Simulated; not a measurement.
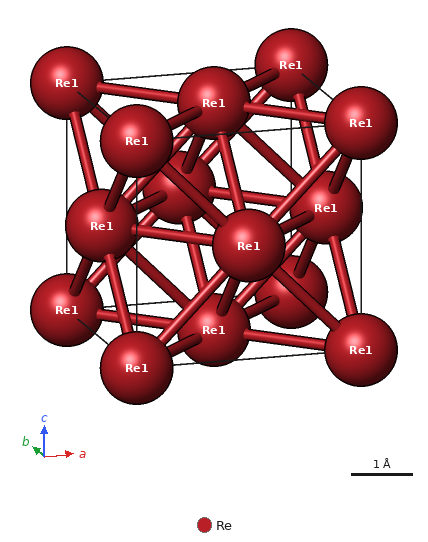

The structure as given in the input (ball-and-stick view of the cell 4 times as large as that of the calculation, set on its symmetry axes, seen slightly off an axis; atoms are numbered from 1 in the order of the input). Near neighbours in the crystal (not all of them lie inside the picture): Re has 12 Re at 2.75 Å.

**Mending a single-point calculation on Re**

System: Re (Fm-3m, 1 atom in the cell).
Method of run A: DFT, r2SCAN, plane waves, PAW.

The structure derives from an entry of the Crystallography Open Database. Text and figures count atoms from 1; the logs count them from 0 in places.

Input file, run A:
```yaml
crystal:
  lattice:
    - [0.0, 1.94659956141, 1.94659956141]
    - [1.94659956141, 0.0, 1.94659956141]
    - [1.94659956141, 1.94659956141, 0.0]
  atoms:
    - { symbol: Re, position: [0.0, 0.0, 0.0] }
kpoints:
  mp_grid: { grid: [14, 14, 14] }
scf:
  max_iter: 75
hamiltonian:
  xc: r2scan
  pseudopotentials: { kind: paw }
output:
  forces: true
  stress: true
  eigenvalues: true
  eigenstates:
    nscf_kmesh: { grid: [24, 24, 24] }
    de_dk: true
    e_range: [-14, 14]
  optics:
    e_range: [0, 20]
    de: 0.2
    sigma: 0.25
    bands: { spectra_wanted_up_to: 20 }
    nscf_kmesh: { grid: [24, 24, 24] }
    drude_damping: 0.05
checkpoint:
  write: ck
  write_wavefunctions: false
```

Command:
```bash
dft run input.yaml --threads 2 --pin off --max-ram 6144MiB --backend cpu --events-out ev --progress --plain --runs-dir out
```

Hardware: 2 threads of Arm Neoverse V1, 24 GiB of memory available, shared host.

Output (run A):
```
Error: YAML parse error: `scf.occupations.method` is required: fixed only where the cell keeps a band gap throughout the run, explicit beside scf.occupations.values (under evaluate: without them), else a smearing such as fermi_dirac (scf.occupations.width is optional; its entry in the input reference gives the default)
```

> Diagnose this run and give a change of the input that cures it.

A setting was made wrong on purpose: no occupation method (`scf.occupations`). The program refused the input: “YAML parse error: `scf.occupations.method` is required: fixed only where the cell keeps a band gap throughout the run, explicit beside scf.occupations.values (under evaluate: without them), else a smearing such as fermi_dirac (scf.occupations.width is optional; its entry in the input reference gives the default)”

A run of the same system that converges differs from this input as follows (lines with − go, lines with + come):
```diff
-  max_iter: 75
+  occupations: { method: fermi_dirac, width: 0.08 }
```

Output, shortened to warnings, some set-up lines, iterations and results (run B):
```
Basis set: ecut = 500 eV, 339 PW (Γ), exchange–correlation on 96×96×96 points (64 copies of the dense FFT grid, shifted against one another)
Symmetry: 48 space group operations
k-points: 104 of 2744
Initial density: superposition of atomic densities (neutral atoms: chi_scale 0, normalization atom), corrected by the library's trained network
[...]
SCF iter   1: F=—  HF=-10880.740740 eV  |F-HF|=—  |Δ(HF+E_count)|=         —  Δρ=9.94e-3  dr2=6.42e-3  dr2_τ=8.43e-2  ethr=1.77e-3  ⟨swp⟩=5.0  Hψ=7577  notcnv=0
SCF iter   2: F=—  HF=-10880.754365 eV  |F-HF|=—  |Δ(HF+E_count)|=   1.36e-2  Δρ=4.82e-3  dr2=7.25e-4  dr2_τ=3.00e-4  ethr=4.28e-5  ⟨swp⟩=2.1  Hψ=2932  notcnv=0  defer=12
SCF iter   3: F=—  HF=-10880.755435 eV  |F-HF|=—  |Δ(HF+E_count)|=   1.07e-3  Δρ=1.95e-3  dr2=1.24e-4  dr2_τ=2.72e-5  ethr=4.83e-6  ⟨swp⟩=2.3  Hψ=1580  notcnv=0  defer=12
SCF iter   4: F=—  HF=-10880.755643 eV  |F-HF|=—  |Δ(HF+E_count)|=   2.08e-4  Δρ=9.50e-5  dr2=2.40e-7  dr2_τ=2.21e-7  ethr=8.29e-7  ⟨swp⟩=2.9  Hψ=1960  notcnv=0  defer=12
SCF iter   5: F=—  HF=-10880.755642 eV  |F-HF|=—  |Δ(HF+E_count)|=   5.30e-7  Δρ=1.15e-5  dr2=5.71e-9  dr2_τ=2.02e-9  ethr=1.60e-9  ⟨swp⟩=2.7  Hψ=2022  notcnv=0  defer=12
SCF iter   6: F=—  HF=-10880.755642 eV  |F-HF|=—  |Δ(HF+E_count)|=   9.02e-9  Δρ=6.30e-7  dr2=1.31e-11  dr2_τ=4.84e-12  ethr=3.80e-11  ⟨swp⟩=2.9  Hψ=2026  notcnv=0  defer=12
SCF iter   7: F=-10880.755642 eV  HF=-10880.755642 eV  |F-HF|=7.28e-12  |Δ(HF+E_count)|=  4.00e-11  Δρ=7.04e-8  dr2=1.59e-13  dr2_τ=5.45e-14  ethr=1.00e-12  ⟨swp⟩=6.1  …
SCF 1 converged in 7 iterations: F = -10880.755642 eV  dr2 = 1.59e-13
NSCF: frozen V_eff on 413 k-points
Optics k sum: 0 of 413 k-points
Optics k sum: 21 of 413 k-points
Optics k sum: 42 of 413 k-points
Optics k sum: 62 of 413 k-points
Optics k sum: 83 of 413 k-points
Optics k sum: 104 of 413 k-points
Optics k sum: 124 of 413 k-points
Optics k sum: 145 of 413 k-points
Optics k sum: 166 of 413 k-points
Optics k sum: 186 of 413 k-points
Optics k sum: 207 of 413 k-points
Optics k sum: 228 of 413 k-points
Optics k sum: 248 of 413 k-points
Optics k sum: 269 of 413 k-points
Optics k sum: 290 of 413 k-points
Optics k sum: 310 of 413 k-points
Optics k sum: 331 of 413 k-points
Optics k sum: 352 of 413 k-points
Optics k sum: 372 of 413 k-points
Optics k sum: 393 of 413 k-points
Optics k sum: 413 of 413 k-points
Optics k sum: 0 of 413 k-points
Optics k sum: 21 of 413 k-points
Optics k sum: 42 of 413 k-points
Optics k sum: 62 of 413 k-points
Optics k sum: 83 of 413 k-points
Optics k sum: 104 of 413 k-points
Optics k sum: 124 of 413 k-points
Optics k sum: 145 of 413 k-points
Optics k sum: 166 of 413 k-points
Optics k sum: 186 of 413 k-points
Optics k sum: 207 of 413 k-points
Optics k sum: 228 of 413 k-points
Optics k sum: 248 of 413 k-points
Optics k sum: 269 of 413 k-points
Optics k sum: 290 of 413 k-points
Optics k sum: 310 of 413 k-points
Optics k sum: 331 of 413 k-points
Optics k sum: 352 of 413 k-points
Optics k sum: 372 of 413 k-points
Optics k sum: 393 of 413 k-points
Optics k sum: 413 of 413 k-points
NSCF: frozen V_eff on 413 k-points
[...]
```

The two runs side by side:

| quantity | run A | run B |
| --- | --- | --- |
| outcome | refused | converged |
| free energy per atom (eV) | – | −10880.7556 |
| pressure (GPa) | – | −0.01 |
| volume per atom (Å³) | – | 14.75 |
| largest force (eV/Å) | – | 0.000 |
| irreducible k-points | – | 104 |
| plane waves at Γ | – | 339 |

Notes on run B: The program warns: the optical spectrum is taken on partly filled bands. Spin–orbit coupling is left out, which matters for Re.
